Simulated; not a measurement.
Given this structure:

```yaml
crystal:
  lattice:
    - [4.16290, 0.00000, 0.00000]
    - [-2.08145, 3.60518, 0.00000]
    - [0.00000, 0.00000, 6.56011]
  atoms:
    - { symbol: Al, position: [0.33333, 0.66667, 0.99785] }
    - { symbol: Al, position: [0.66667, 0.33333, 0.49785] }
    - { symbol: As, position: [0.33333, 0.66667, 0.37815] }
    - { symbol: As, position: [0.66667, 0.33333, 0.87815] }
```

> Give a crystallographic description of this input.

The compound is AlAs. The atoms follow space group P6_3mc (No. 186); the Bravais lattice is primitive hexagonal. This arrangement goes by the name wurtzite. Counting shared atoms by their share gives 2 Al, 2 As, or 4 atoms. The polyhedra are AlAs4 tetrahedra; they share corners. Around each Al lie four As in a tetrahedral arrangement at 2.49 to 2.53 Å. Each As atom has four Al in a tetrahedral arrangement at 2.49 to 2.53 Å around it. The bonds build a three-dimensional framework.

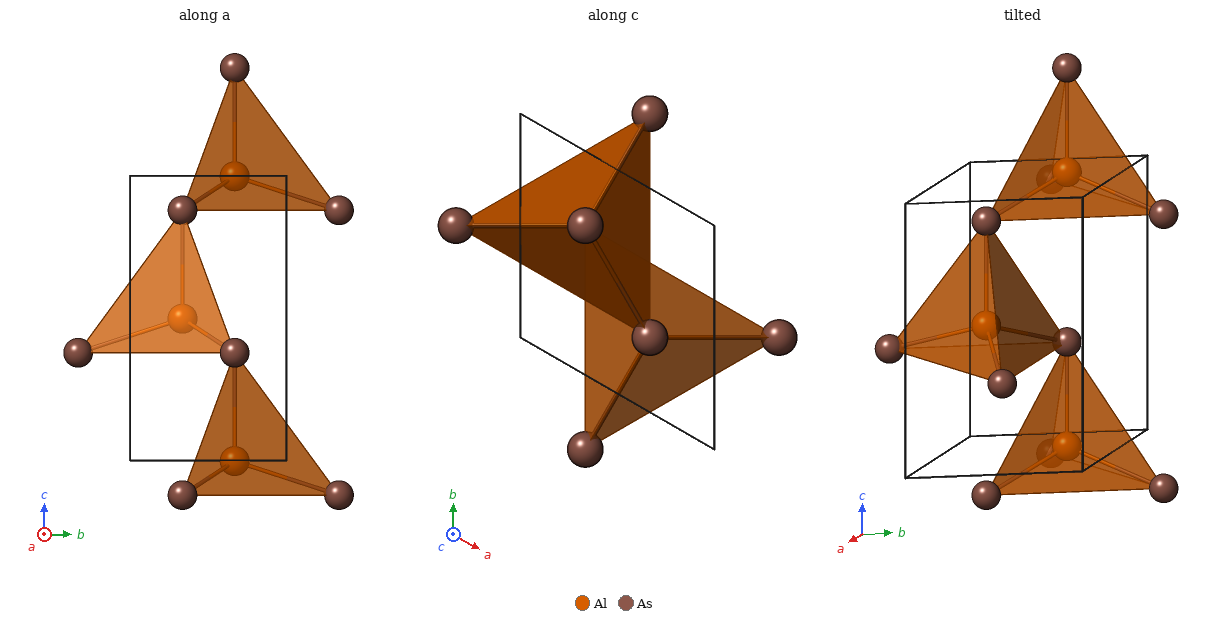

Shown here is a polyhedral view of the crystal, taken along the a axis, along the c axis and slightly off an axis. The edges of the conventional unit cell are marked. Some atoms of the next cells are drawn as well. Colours: aluminium orange, arsenic brown.

It goes back to a structure listed in the Materials Project. It was relaxed with the program, DFT PBE, scalar-relativistic, plane waves, PAW under a constraint or pressure on the cell, so some stress remains.

The PBE cell relaxation behind this (4 atoms in its input) took 48 s (wall time) on one thread of Intel Xeon at 2.7 GHz, with a peak memory of 0.43 GiB. Command: `dft run input.yaml --threads 1 --pin off --max-ram 2560MiB --backend cpu --events-out ev --progress --plain --runs-dir out`. The host was shared, and the program was a development build.
